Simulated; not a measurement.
# WS₂: one change and its effect

System: WS₂ (R3m, 3 atoms in the cell).
Method of the first run: Kohn-Sham DFT of a periodic cell, PBE, built-in PAW, no spin polarisation.

The structure derives from an entry of the Crystallography Open Database. Text and figures count atoms from 1; the logs count them from 0 in places.

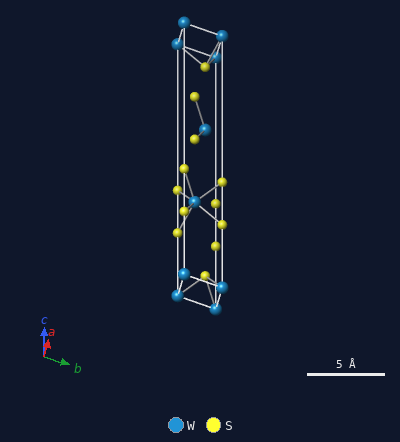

Fig. 1: The structure as given in the input (ball-and-stick view of the cell 3 times as large as that of the calculation, set on its symmetry axes, seen at an oblique angle). An atom can appear more than once, as a periodic image. Near neighbours in the periodic cell (some may lie outside the picture): W has 6 S at 2.39 to 2.42 Å; S has 3 W at 2.39 to 2.42 Å.

## Input file, the first run
```yaml
crystal:
  lattice:
    - [1.579, 0.9116360751, 6.1633333333]
    - [-1.579, 0.9116360751, 6.1633333333]
    - [0.0, -1.8232721501, 6.1633333333]
  atoms:
    - { symbol: W, position: [0.0, 0.0, 0.0] }
    - { symbol: S, position: [0.581, 0.581, 0.581] }
    - { symbol: S, position: [0.7503, 0.7503, 0.7503] }
hamiltonian:
  xc: pbe
  pseudopotentials: { kind: paw }
kpoints:
  mp_grid: { grid: [10, 10, 10] }
scf:
  occupations: { method: fermi_dirac, width: 0.05 }
output:
  forces: true
  stress: true
  eigenvalues: true
relax:
  f_tol: 0.01
  max_steps: 40
  cell: { stress_tol: 0.05 }
```

Command:
```bash
dft run input.yaml --threads 2 --pin off --max-ram 5632MiB --backend cpu --events-out ev --progress --plain --runs-dir out
```

Hardware: 2 threads of Arm Neoverse V2, 24 GiB of memory available, shared host.

## Output, shortened to warnings, some set-up lines, iterations and results (the first run)
```
Basis set: ecut = 420 eV, 1011 PW (Γ), FFT grids on a1−a3, a2−a3, a3, exchange–correlation on 48×48×90 points (8 copies of the dense FFT grid, shifted against one another)
Symmetry: 6 space group operations
k-points: 116 of 1000 (time reversal used)
Initial density: superposition of atomic densities (neutral atoms: chi_scale 0, normalization atom), corrected by the library's trained network
[...]
SCF iter   1: F=—  HF=-12191.361978 eV  |F-HF|=—  |Δ(HF+E_count)|=         —  Δρ=5.21e-3  dr2=7.14e-3  ethr=1.77e-3  ⟨swp⟩=6.0  Hψ=11515  notcnv=0
SCF iter   2: F=—  HF=-12191.366077 eV  |F-HF|=—  |Δ(HF+E_count)|=   4.10e-3  Δρ=3.39e-3  dr2=1.01e-2  ethr=2.75e-5  ⟨swp⟩=2.0  Hψ=4090  notcnv=0
SCF iter   3: F=—  HF=-12191.366035 eV  |F-HF|=—  |Δ(HF+E_count)|=   4.27e-5  Δρ=2.24e-3  dr2=3.77e-3  ethr=2.75e-5  ⟨swp⟩=2.0  Hψ=3232  notcnv=0
SCF iter   4: F=—  HF=-12191.366448 eV  |F-HF|=—  |Δ(HF+E_count)|=   4.13e-4  Δρ=1.03e-3  dr2=4.65e-4  ethr=1.45e-5  ⟨swp⟩=2.2  Hψ=2552  notcnv=0
SCF iter   5: F=—  HF=-12191.366649 eV  |F-HF|=—  |Δ(HF+E_count)|=   2.01e-4  Δρ=3.25e-4  dr2=5.54e-5  ethr=1.79e-6  ⟨swp⟩=2.2  Hψ=2691  notcnv=0
[... 137 lines ...]
SCF iter   5: F=—  HF=-12191.441400 eV  |F-HF|=—  |Δ(HF+E_count)|=   2.87e-7  Δρ=2.52e-6  dr2=9.45e-9  ethr=2.40e-11  ⟨swp⟩=2.2  Hψ=3065  notcnv=0
SCF iter   6: F=—  HF=-12191.441400 eV  |F-HF|=—  |Δ(HF+E_count)|=   2.25e-8  Δρ=8.84e-7  dr2=4.72e-10  ethr=2.40e-11  ⟨swp⟩=2.0  Hψ=2668  notcnv=0
SCF iter   7: F=-12191.441400 eV  HF=-12191.441400 eV  |F-HF|=7.64e-11  |Δ(HF+E_count)|=   3.89e-9  Δρ=2.03e-7  dr2=1.26e-11  ethr=1.00e-12  ⟨swp⟩=6.8  Hψ=12337  notcnv=0
SCF 16 converged in 7 iterations: F = -12191.441400 eV  dr2 = 1.26e-11
relax step  16: F+E_penalty+E_count = -12191.44140001 eV  Δ(F+E_penalty+E_count) = -7.020e-4 eV  max|allowed force component| = 5.872e-4 eV/Å  Δτ_max = 0.0000 Å  P = -0.005 …
basis re-selected at this cell: Δ(F+E_penalty+E_count) = -7.020e-4 eV, ΔP = -0.004 GPa vs the last step (what re-selecting the basis moved, of the pressure what is left beyond the Pulay correction that the steps carried, after the strain that the cell walked since its last selection, with what the …
SCF converged after 7 iterations
Free energy (F): -12191.441400 eV
Harris-Foulkes:  -12191.441400 eV  (|F-HF|=7.64e-11)
Internal energy: -12191.441400 eV  (E = F + TS)
E sigma→0 (E₀):  -12191.441400 eV
Fermi energy:    8.910106 eV
--- Per-component energies (eV) ---
  E_band       = -267.867506
  E_kinetic    = 664.989316
  E_local      = -2728.754792  (includes V_loc(G=0)·N_el)
  E_nonlocal   = 57.246713
  E_hartree    = 1143.994070
  E_xc         = -461.638264
  E_vxc        = -414.316975  (∫ρ·V_xc dr)
  E_paw        = -9763.056155  (= ΣΔE_a)
  E_vpaw       = -135.019964  (= ΣTr[D̂ρ^β])
  E_aug_tail   = -0.000059  (compensation charges beyond the density's cutoff)
  E_ewald      = -1104.222228
  E_smearing   = -0.000000  (= −TS)
  E_closure    = 0.000000  (closes the sum)
  Σ components = -12191.441400   (vs F -12191.441400, Δ=0.00e0)
--- Forces (eV/Å), atoms counted from 1 ---
  atom   1  W      0.00000000     0.00000000     0.00012872
  atom   2  S      0.00000000     0.00000000     0.00045911
  atom   3  S      0.00000000    -0.00000000    -0.00058693
  max |Σ_I F_I| component: 9.08e-7 eV/Å
--- Stress (GPa, compression-positive) ---
       -0.009774       0.000000       0.000000
        0.000000      -0.009774       0.000000
        0.000000       0.000000       0.003588
  P = ⅓ Tr σ = -0.0053 GPa (-0.053 kbar)
--- Relaxed structure (14 steps of the walk, 14 accepted, 2 SCFs on fresh bases) ---
  F+E_penalty+E_count = -12191.44140001 eV   max|allowed force component| = 5.872e-4 eV/Å   (the final SCF, on the basis selected at the relaxed cell)
  cell:  # Å, volume = 65.6453 Å³
    - [1.5939483950200832, 0.9202665349593875, 7.458719531918618]
    - [-1.5939483950200832, 0.9202665349593875, 7.458719531918618]
    - [2.290765941566679e-33, -1.8405330698582656, 7.458719531926084]
  atoms:
[...]
```

The input of the second run differs as follows (lines with − go, lines with + come):
```diff
+  dispersion: d4
```

What does this change do to the results?

The total energies belong to different models, so their difference says nothing on which is more stable or more accurate. The gap on the mesh goes from 1.79 to 0.98 eV. The volume per atom goes from 21.88 to 17.50 Å³. The SCF takes 31 iterations over all geometry steps against 115. On the same kind of shared host the second run took about 0.28 times as long.

## Output, shortened to warnings, some set-up lines, iterations and results (the second run)
```
Basis set: ecut = 420 eV, 1011 PW (Γ), FFT grids on a1−a3, a2−a3, a3, exchange–correlation on 48×48×90 points (8 copies of the dense FFT grid, shifted against one another)
Symmetry: 6 space group operations
k-points: 116 of 1000 (time reversal used)
Initial density: superposition of atomic densities (neutral atoms: chi_scale 0, normalization atom), corrected by the library's trained network
[...]
SCF iter   1: F=—  HF=-12192.692864 eV  |F-HF|=—  |Δ(HF+E_count)|=         —  Δρ=5.21e-3  dr2=7.14e-3  ethr=1.77e-3  ⟨swp⟩=6.0  Hψ=11515  notcnv=0
SCF iter   2: F=—  HF=-12192.696964 eV  |F-HF|=—  |Δ(HF+E_count)|=   4.10e-3  Δρ=3.39e-3  dr2=1.01e-2  ethr=2.75e-5  ⟨swp⟩=2.0  Hψ=4090  notcnv=0
SCF iter   3: F=—  HF=-12192.696921 eV  |F-HF|=—  |Δ(HF+E_count)|=   4.27e-5  Δρ=2.24e-3  dr2=3.77e-3  ethr=2.75e-5  ⟨swp⟩=2.0  Hψ=3232  notcnv=0
SCF iter   4: F=—  HF=-12192.697334 eV  |F-HF|=—  |Δ(HF+E_count)|=   4.13e-4  Δρ=1.03e-3  dr2=4.65e-4  ethr=1.45e-5  ⟨swp⟩=2.2  Hψ=2552  notcnv=0
SCF iter   5: F=—  HF=-12192.697536 eV  |F-HF|=—  |Δ(HF+E_count)|=   2.01e-4  Δρ=3.25e-4  dr2=5.54e-5  ethr=1.79e-6  ⟨swp⟩=2.2  Hψ=2691  notcnv=0
[... 31 lines ...]
SCF iter   4: F=—  HF=-12192.706974 eV  |F-HF|=—  |Δ(HF+E_count)|=   1.15e-8  Δρ=1.99e-6  dr2=4.09e-9  ethr=1.86e-10  ⟨swp⟩=2.1  Hψ=2772  notcnv=0
SCF iter   5: F=—  HF=-12192.706974 eV  |F-HF|=—  |Δ(HF+E_count)|=  4.02e-10  Δρ=1.06e-6  dr2=2.22e-10  ethr=1.57e-11  ⟨swp⟩=2.1  Hψ=2641  notcnv=0
SCF iter   6: F=-12192.706974 eV  HF=-12192.706974 eV  |F-HF|=9.09e-12  |Δ(HF+E_count)|=  1.66e-10  Δρ=3.16e-7  dr2=2.15e-11  ethr=1.00e-12  ⟨swp⟩=5.3  Hψ=10744  notcnv=0
SCF 5 converged in 6 iterations: F = -12192.706974 eV  dr2 = 2.15e-11
relax step   5: F+E_penalty+E_count = -12192.70697393 eV  Δ(F+E_penalty+E_count) = +1.299e-4 eV  max|allowed force component| = 4.409e-3 eV/Å  Δτ_max = 0.0000 Å  P = +0.001 …
basis re-selected at this cell: Δ(F+E_penalty+E_count) = +1.299e-4 eV, ΔP = -0.001 GPa vs the last step (what re-selecting the basis moved, of the pressure what is left beyond the Pulay correction that the steps carried, after the strain that the cell walked since its last selection, with what the …
SCF converged after 6 iterations
Free energy (F): -12192.706974 eV
Harris-Foulkes:  -12192.706974 eV  (|F-HF|=9.09e-12)
Internal energy: -12192.706973 eV  (E = F + TS)
E sigma→0 (E₀):  -12192.706974 eV
Entropy (-TS):   -0.000001 eV (-0.000 meV/atom)
Fermi energy:    12.485688 eV
--- Per-component energies (eV) ---
  E_band       = -180.108388
  E_kinetic    = 667.167128
  E_local      = -1684.885748  (includes V_loc(G=0)·N_el)
  E_nonlocal   = 57.419787
  E_hartree    = 665.457570
  E_xc         = -462.561746
  E_vxc        = -415.596421  (∫ρ·V_xc dr)
  E_paw        = -9763.162184  (= ΣΔE_a)
  E_vpaw       = -135.128182  (= ΣTr[D̂ρ^β])
  E_aug_tail   = -0.000063  (compensation charges beyond the density's cutoff)
  E_ewald      = -1670.792054
  E_disp       = -1.349662  (pairwise vdW)
  E_smearing   = -0.000001  (= −TS)
  E_closure    = 0.000000  (closes the sum)
  Σ components = -12192.706974   (vs F -12192.706974, Δ=0.00e0)
--- Forces (eV/Å), atoms counted from 1 ---
  atom   1  W      0.00000000    -0.00000000    -0.00440920
  atom   2  S      0.00000000     0.00000000     0.00238779
  atom   3  S      0.00000000     0.00000000     0.00202138
  max |Σ_I F_I| component: 2.83e-8 eV/Å
--- Stress (GPa, compression-positive) ---
        0.011773       0.000000      -0.000000
        0.000000       0.011773      -0.000000
       -0.000000      -0.000000      -0.021312
  P = ⅓ Tr σ = 0.0007 GPa (0.007 kbar)
--- Relaxed structure (4 steps of the walk, 4 accepted, 1 SCFs on fresh bases) ---
  F+E_penalty+E_count = -12192.70697393 eV   max|allowed force component| = 4.409e-3 eV/Å   (the final SCF, on the basis selected at the relaxed cell)
  cell:  # Å, volume = 52.4850 Å³
    - [1.579341955906633, 0.9118335034015913, 6.074244824817131]
    - [-1.579341955906633, 0.9118335034015913, 6.074244824817131]
    - [1.8073878009254813e-33, -1.8236670067539047, 6.074244824824529]
  atoms:
    - { symbol: W, position: [-0.000651370451326992, -0.000651370451326992, -0.0006513704513269922] }
[...]
```

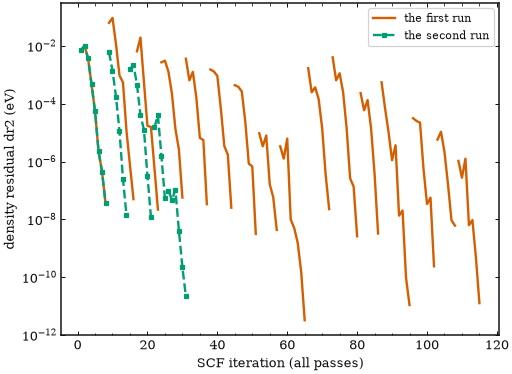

Fig. 2: Convergence of the two runs: density residual dr2 against the SCF iteration. A break in a curve parts two SCF passes. The first run takes 115 iterations in all, and the second run takes 31.

## The two runs side by side

| quantity | the first run | the second run |
| --- | --- | --- |
| outcome | converged | converged |
| free energy per atom (eV) | −4063.8138 | −4064.2357 |
| gap on the mesh (eV) | 1.79 | 0.98 |
| pressure (GPa) | −0.01 | 0.00 |
| volume per atom (Å³) | 21.88 | 17.50 |
| largest force (eV/Å) | 0.001 | 0.004 |
| SCF iterations | 115 | 31 |
| irreducible k-points | 116 | 116 |
| wall time (shared host) | 1.9 min | 31 s |

For both runs: Spin–orbit coupling is left out, which matters for W.
